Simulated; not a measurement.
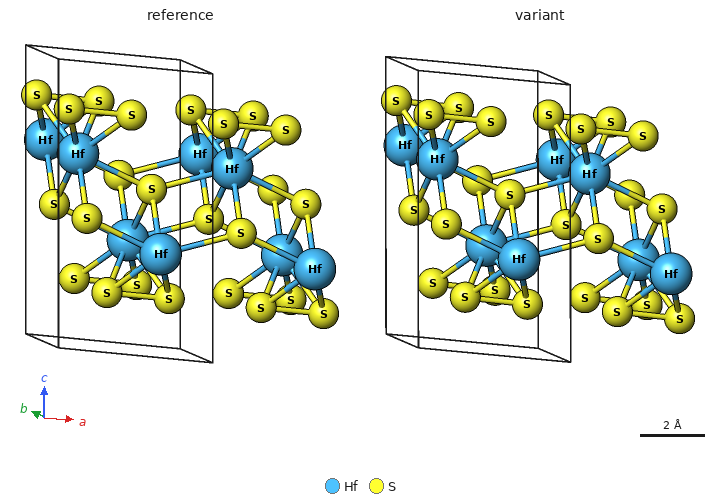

Left: solid HfS3 (set up in P2_1/m). Right: the same structure after one change, at the same scale. A ball-and-stick model of the cell of the calculation, repeated 2 × 2 × 1 with one cell outlined, seen slightly off an axis.

Level of theory: DFT r2SCAN, scalar-relativistic, plane waves, PAW. (plane-wave cutoff 500 eV; k-point mesh 6 × 8 × 4; occupations gaussian; smearing width 0.02 eV; no spin polarisation)

### What was changed?

The volume is changed by −6.0 %. The cell's shape and the atoms are relaxed at that volume.

### How do the computed properties respond?

The energy rises by 7.9 meV per atom. Pressure: 0.0 GPa before, 2.3 GPa after. The gap on the k-mesh: 1.48 eV before, 1.42 eV after. The drawn cell changes as follows: a 5.143 → 5.070 Å (−1.4 %), b 3.609 → 3.583 Å (−0.7 %), c 9.226 → 8.858 Å (−4.0 %); the volume changes by −6.0 %. The largest moves relative to the cell, 0.12 Å, are those of S atoms. Largest moves by element: S 0.12 Å, Hf 0.05 Å. Some distances before and after: Hf–S 2.727 → 2.688 to 2.693 Å, Hf–S 2.598 → 2.580 to 2.589 Å, Hf–S 2.586 → 2.577 Å. The space group stays P2_1/m (No. 11).

One of the runs behind this, the r2SCAN cell relaxation (8 atoms in its input), took 2.8 min of wall time on 2 threads of Arm Neoverse V2, with a peak memory of 1.2 GiB. Command: `dft run input.yaml --threads 2 --pin off --max-ram 5120MiB --backend cpu --events-out ev --progress --plain --runs-dir out`. The host was shared, and the program was a development build.
